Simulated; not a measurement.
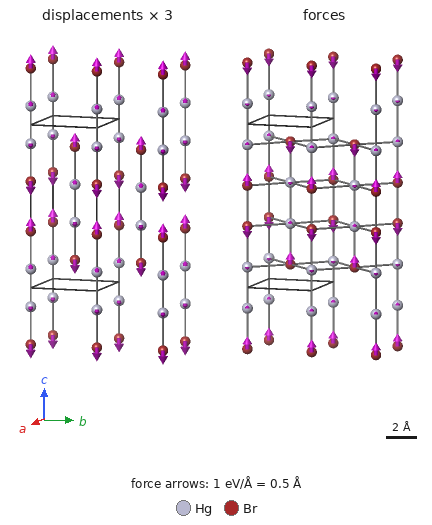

Left: a symmetric starting cell of HgBr (made from another compound by putting Br in place of I), with purple arrows for the displacements applied to it (without the part that the change of the cell carries along). Right: the displaced structure with the computed forces. Besides, the cell is strained by +0.3 % along c and −2.7 % across it (volume −5.1 %). A ball-and-stick model of the conventional cell (2 times the calculation's cell), repeated 1 × 2 × 1 with one cell outlined, seen slightly off an axis. Lengths and directions refer to the drawn axes.

The calculation used DFT PBE, scalar-relativistic, plane waves, PAW. Set-up: plane-wave cutoff 420 eV; k-point mesh 12 × 12 × 12; occupations gaussian; smearing width 0.02 eV; no spin polarisation.

Q: Where do the forces point?

A: Atoms are displaced by up to 0.32 Å (root mean square over those that move 0.24 Å) relative to the cell. No relaxation follows. The starting cell wasn't computed here and needn't be at equilibrium, so pressure and forces aren't due to the change alone. The pressure is 1.3 GPa (not all of it need come from the change, since the unchanged cell can be under pressure at this level too). The principal stresses (compression positive) are −0.7 GPa along c and 2.4 GPa across it. The largest forces, 1.7 eV/Å, act on 2 Br atoms of the calculation's cell. The forces point straight back along the displacements (cosine −0.99). Among the bonded contacts that change: Br–Br 3.403 → 2.770 Å, Hg–Hg 2.580 → 2.808 Å, Br–Hg 2.569 → 2.787 Å, Br–Hg 3.358 → 3.242 Å. New contacts form: Br–Br (3.40 → 2.77 Å). The space group stays I4/mmm (No. 139).

Timing: the PBE single point behind this (4 atoms in its input) took 57 s of wall time on one thread (processor not recorded). The command was `dft run input.yaml --threads 1 --pin off --max-ram 1331MiB --backend cpu --events-out ev --progress --plain --runs-dir out`. The program was a development build.
